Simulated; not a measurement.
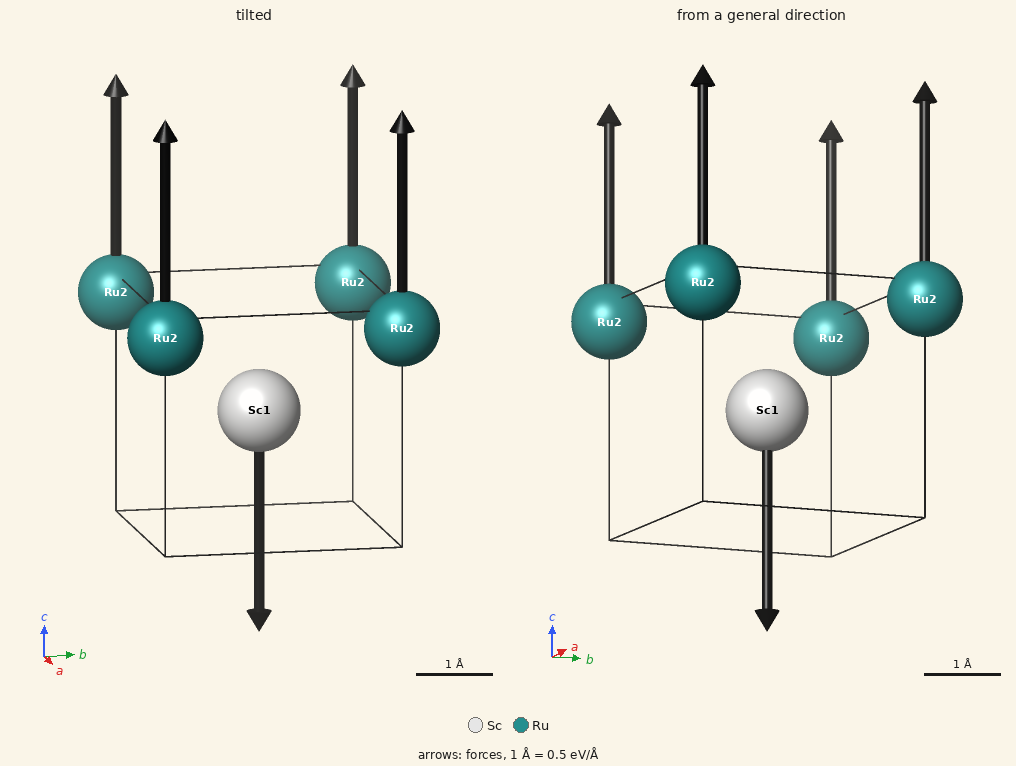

The image is a spheres-only drawing of a crystal, viewed slightly off an axis and from a general direction. The simulation cell is drawn as a box. The arrows are the computed forces on the atoms.

System: ScRu. Level of theory: DFT PBE, scalar-relativistic, plane waves, PAW. Settings were an energy cutoff of 420 eV, the zone sampled with 16×16×16 points, Gaussian smearing of 0.15 eV, no spin polarisation.

> Has this structure been optimised to equilibrium?

No. The atoms still feel forces of up to about 1.2 eV/Å, far above a usual threshold of 0.01 to 0.03 eV/Å.

> Which atom has the biggest force on it?

Sc1 and Ru2, about 1.2 eV/Å.

The starting point was a structure as deposited in the Crystallography Open Database. The cell was then strained or its atoms displaced on purpose. The program was used for an electronic-structure calculation on it.

The PBE single point behind this (2 atoms in its input) took 22 s of wall time on one thread (processor not recorded). The program was a development build.
